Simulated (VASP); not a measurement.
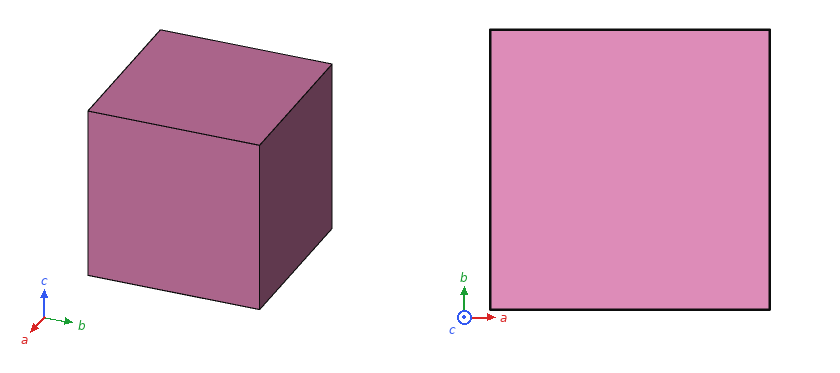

Two views of one computed crystal shape (BFDH rule; symmetry-equivalent faces share a colour; the right view looks down the c axis). A face and its opposite count as equivalent. Forms under 0.4 % of the area are left out.

Q: What symmetry does this shape have?

A: Cubic, Laue class m-3m. A BFDH shape is always centrosymmetric and shows few forms, so it can't tell the point group within that class, and the other Laue class of the same system could look alike. It was computed for NbRu in Pm-3m, with forms {100}.

Source: coordinates from a relaxation with VASP Kohn-Sham DFT of a periodic cell, LDA, VASP PAW LDA potentials, recommended in VASP.

Run time: the LDA cell relaxation behind this (2 atoms in its input) took 62 s on one MPI rank of Intel Xeon Platinum 8375C (Ice Lake). Command: `mpirun -np 1 vasp_std > vasp.out`. The host was shared, so the time is rough.
